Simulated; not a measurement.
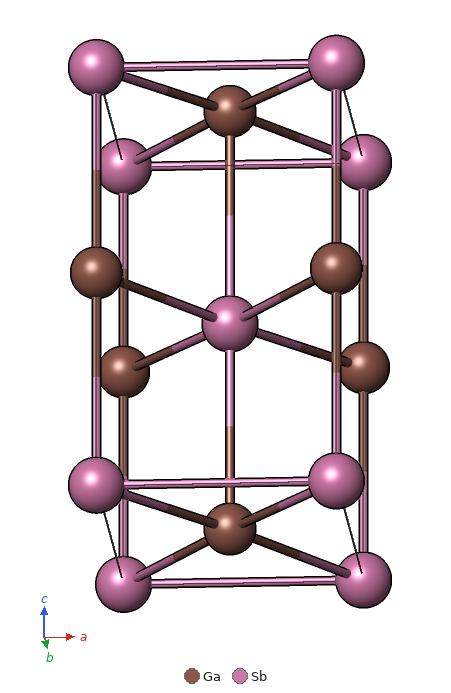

Crystal structure, ball-and-stick style, seen from a general direction. The box is the conventional unit cell; atoms on or close to its faces, edges and corners are drawn wherever they repeat.

GaSb, space group Imm2 (No. 44), a = 3.21 Å, b = 5.19 Å, c = 5.77 Å, α = 90.00°, β = 90.00°, γ = 90.00°.

Results below were computed with DFT PBE, scalar-relativistic, plane waves, PAW; the settings were E_cut = 420 eV, k-points about 0.10 Å⁻¹ apart, Gaussian smearing of 0.15 eV, no spin polarisation.

> What is the electronic character?

No gap: in this calculation bands cross the Fermi level.

> Under what pressure is the structure?

The computed pressure is 0.1 GPa, close to zero.

It goes back to a structure listed in the Materials Project. The cell was then strained or its atoms displaced on purpose. A calculation with the program used it as input.

Time and hardware: the PBE single point behind this (2 atoms in its input) took 2.1 min on one thread of Arm Neoverse V2, with a peak memory of 1.5 GiB. The host was shared, and the program was a development build.
